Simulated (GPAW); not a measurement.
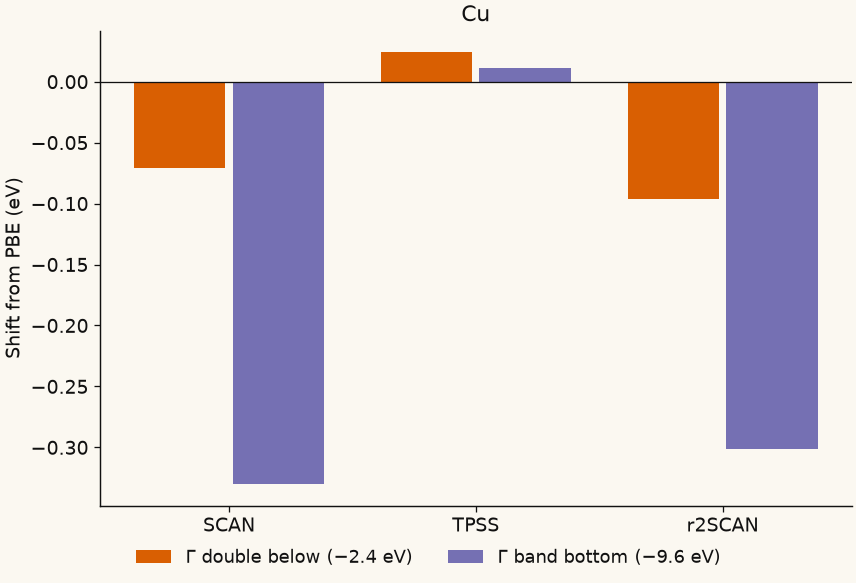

Levels near the Fermi level of fcc Cu, space group Fm-3m (No. 225), 1 atom in the primitive cell (cubic a = 3.615 Å), a metal, by four methods on one cell, as shifts from PBE. Each level is counted from the Fermi level of its run and named by k point, degeneracy (spin aside) and side; the legend gives its PBE energy; the band bottom is the lowest valence level above the core-like shells.

**Which method departs most from PBE, and how?**

SCAN (and r2SCAN nearly alike): it moves Γ double below by −0.07 eV and Γ band bottom by −0.33 eV.

**How does the occupied bandwidth compare?**

The Fermi level lies 9.58 eV (PBE), 9.91 eV (SCAN), 9.57 eV (TPSS) and 9.88 eV (r2SCAN) above the band bottom.

```csv
method,Γ double below (eV),Γ band bottom (eV)
PBE,−2.41,−9.58
SCAN,−2.48,−9.91
TPSS,−2.39,−9.57
r2SCAN,−2.51,−9.88
```

Settings. PBE: GPAW PAW data sets (gpaw-data 1.2.1), 13×13×13 k mesh, 600 eV cutoff, Gaussian smearing of 0.02 eV (GPAW 26.7.0). SCAN: GPAW PAW data sets (gpaw-data 1.2.1), 13×13×13 k mesh, 600 eV cutoff, Fermi-Dirac smearing of 0.05 eV (GPAW 26.7.0). TPSS: GPAW PAW data sets (gpaw-data 1.2.1), 13×13×13 k mesh, 600 eV cutoff, Fermi-Dirac smearing of 0.05 eV (GPAW). r2SCAN: GPAW PAW data sets (gpaw-data 1.2.1), 13×13×13 k mesh, 600 eV cutoff, Fermi-Dirac smearing of 0.05 eV (GPAW). No run carries moments or holds spin-orbit coupling.

SCAN, TPSS and r2SCAN: the PAW data sets were made with another functional. The meshes or smearings differ, which moves the Fermi levels.

Wall time of the runs: PBE single point, 11 s; SCAN band structure, 44 s; r2SCAN band structure, 50 s; TPSS band structure, 63 s. They ran on one thread of Arm Neoverse V1 or Intel Xeon 6975P-C (Granite Rapids). The times give a sense of scale, and aren't a controlled comparison. The hosts were shared with other jobs, which can slow a run.
